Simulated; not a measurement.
**A point defect in GaAs: densities and their changes**

Supercell: a = 9.55 Å, b = 9.55 Å, c = 13.67 Å, α = 109.40°, β = 109.40°, γ = 92.81°.

These are results of DFT PBE, scalar-relativistic, plane waves, PAW, not measurements.

Core electrons are frozen (PAW), so the maps are meaningful between the atoms, not at the nuclei.

### 1. The defect

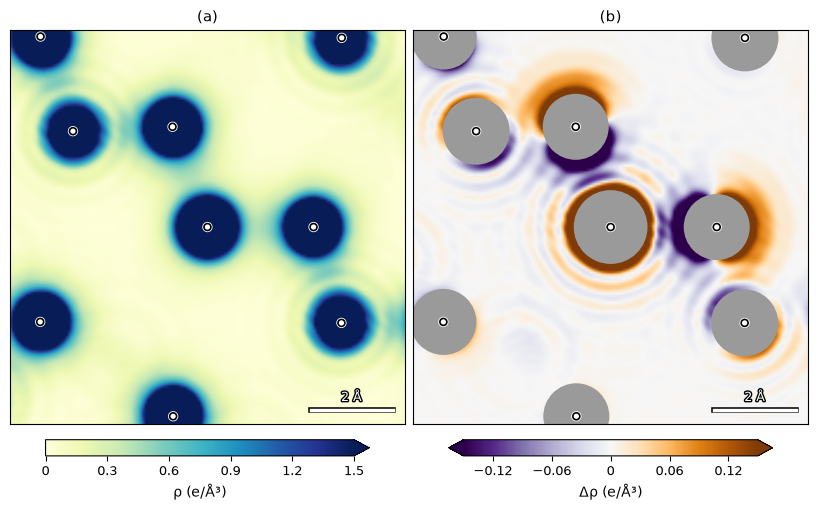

A point defect in GaAs, in a 48-site supercell (relaxed): (a) valence pseudo-density and (b) its difference from the perfect crystal, on a plane through the defect site (centre) and two of its neighbours; periodic copies of the defect may show near the edges. Circles mark nuclei; grey discs cover the cores in (b).

Host space group P6_3mc; k mesh 2×2×2, Gaussian smearing of 0.05 eV; spin-polarised. The host cell comes from a database of computed structures, not from a measurement. The defect started at one place with small seeded moments; other sites and spin states weren't tried.

**Which defect is it: interstitial Li, interstitial H or In on a gallium site?**

In on a gallium site: the site holds an atom whose density differs from that of its host twins. Counted by group, the number of valence electrons is unchanged (the map also holds the semicore shells that the PAW files keep).

### 2. States near the Fermi level

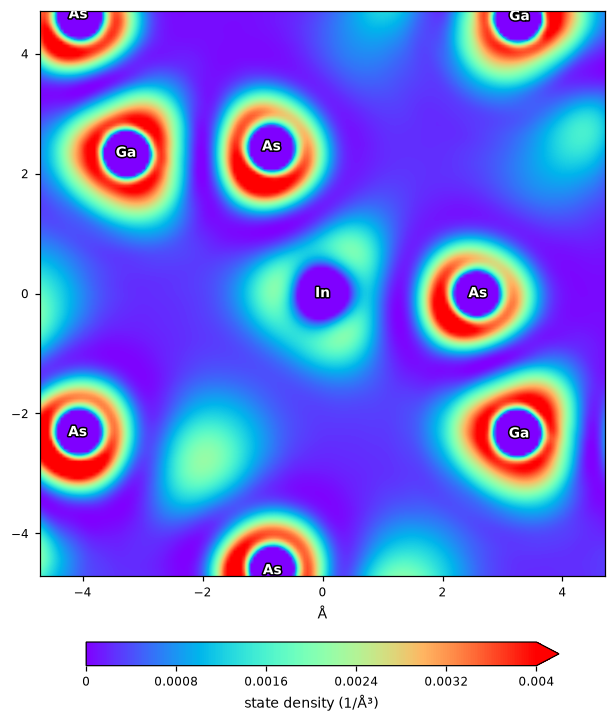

*In on a gallium site in GaAs (48-site supercell, relaxed). Density of the Kohn–Sham states between +0.23 and +0.84 eV from the Fermi level (set midway between the highest filled and lowest empty level), scaled to one electron: a map on a plane through the defect site (centre) and two of its neighbours; periodic copies of the defect may show near the edges.*

**Describe this state.**

The state is spread over much of the cell: about 10 % lies on the five atoms within 2.6 Å of the site, out of 48.
- Shares are sums over atomic cells sized by the Bader volumes.
- Projected on a minimal set of atomic orbitals, a measure other than the cells, its character is Ga 4s (45 %), As 4s (30 %) and Ga 4p (15 %).
- The window holds 0.5 one-electron states a cell.
- The perfect supercell's gap on this k mesh is 0.5 eV (semilocal functionals narrow gaps, and a coarse mesh can miss the band edges).

### 3. Changing the charge

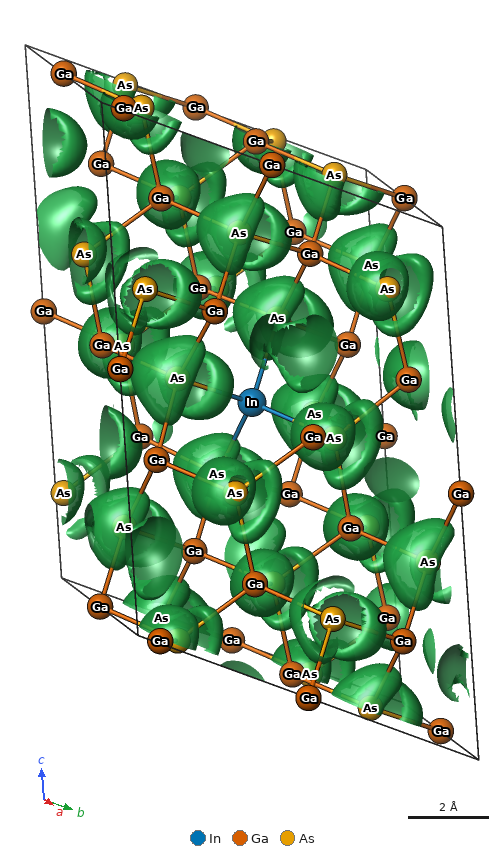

*In on a gallium site in GaAs (48-site supercell, charge +1 at the neutral defect's positions). Change of density from the neutral defect, for each electron removed, positive where density is lost: green surfaces at +0.002, none at −0.002 1/Å³, in the supercell (defect at the centre) seen slightly off an axis (the regions close to the nuclei are left out). Cores are masked to 0.9 Å (In), 0.8 Å (Ga) and 0.8 Å (As).*

Host space group P6_3mc; k mesh 2×2×2, Gaussian smearing of 0.05 eV; spin-polarised; the charge is compensated by a uniform background, with no correction for the cell's size. The host cell comes from a database of computed structures, not from a measurement. The defect started at one place with small seeded moments; other sites and spin states weren't tried.

**Does the defect hold the charge?**

The map is the change of the whole density, so it holds the host's screening as well as the carrier: under 10 % of it stands above the even share that like atoms far from the site hold, and about 15 % lies on the five atoms within 2.6 Å of the site, out of 48.
Shares are sums over atomic cells sized by the Bader volumes.
Neither charge state keeps a moment in this calculation; in the one with an odd electron count both spins share partly filled bands, which isn't shown to be the ground state.
The charged cell has no gap at its Fermi level and the moment changes by less than the charge: the charge is exchanged largely with partly filled bands or levels, so in this small cell it isn't a clean charge state of the defect, whatever the isolated defect does.

Run times: 5 timed runs behind this (inputs of 48 atoms) took 54 s to 12 min of wall time each (median 8 min), on 8 threads of Arm Neoverse N1. Launch command: `dft run input.yaml --threads 8 --pin off --max-ram 16384MiB --backend cpu --events-out ev --progress --plain --runs-dir out`. The machines were shared, and the program was a development build.
